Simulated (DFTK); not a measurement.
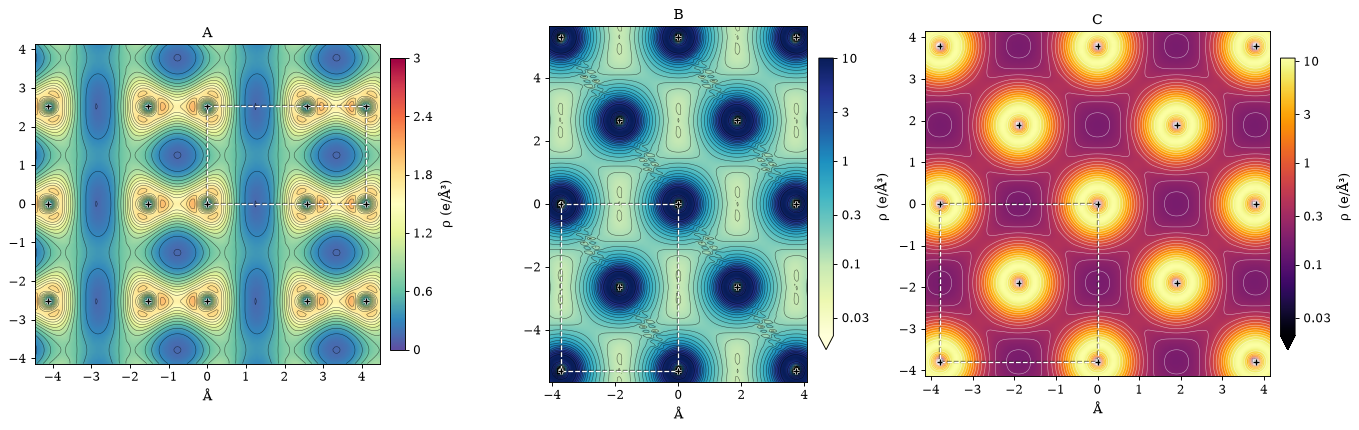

The valence pseudo-density of 3 systems, each on a plane through atoms (crosses mark nuclei in the plane).

All numbers below come from Kohn-Sham DFT of a periodic cell, PBE, dojo.nc.sr.PBE.v0_4_1.standard.upf (DFTK).

System 1: Rh, the (010) plane of the conventional cell. Space group Fm-3m; computed pressure about 8 GPa in this cell.

System 2: C, the (11̄0) plane of the conventional cell. Space group P6₃/mmc; computed pressure about 3 GPa in this cell.

```xyz
4
Lattice="2.5221 0.0000 0.0000 -1.2611 2.1842 0.0000 0.0000 0.0000 4.1186" Properties=species:S:1:pos:R:3 pbc="T T T"
C     1.2611    0.7281    3.8612
C     0.0000    1.4561    1.8019
C     1.2611    0.7281    2.3167
C     0.0000    1.4561    0.2574
```

System 3: Sb, the (11̄0) plane of the conventional cell. Space group Im-3m; a cell that goes back to a database of computed crystals (as listed there, or changed since), not necessarily the ambient phase; computed pressure about 3 GPa in this cell.

```yaml
crystal:
  lattice:
    - [3.74268, 0.00000, 0.00000]
    - [0.00000, 3.74268, 0.00000]
    - [0.00000, 0.00000, 3.74268]
  atoms:
    - { symbol: Sb, position: [0.00000, 0.00000, 0.00000] }
    - { symbol: Sb, position: [0.50000, 0.50000, 0.50000] }
```

**Match each panel to its system.**

Panel A is system 2, C: the plane holds C. C–C (1.54 Å): the density is about 1.6 e/Å³ at the midpoint. Panel B is system 3, Sb: the plane holds Sb. Sb–Sb (3.24 Å): the density is about 0.2 e/Å³ at the midpoint. Panel C is system 1, Rh: the plane holds Rh. Rh–Rh (2.68 Å): ρ is about 0.4 e/Å³ halfway.

Cost: 3 timed runs behind this (PBE single point) needed 85 s to 2.1 min of wall time each, on one thread of various AMD EPYC and Intel Xeon processors. Launch command: `julia --threads=1 run.jl`. The hosts were shared with other jobs, which can slow a run.
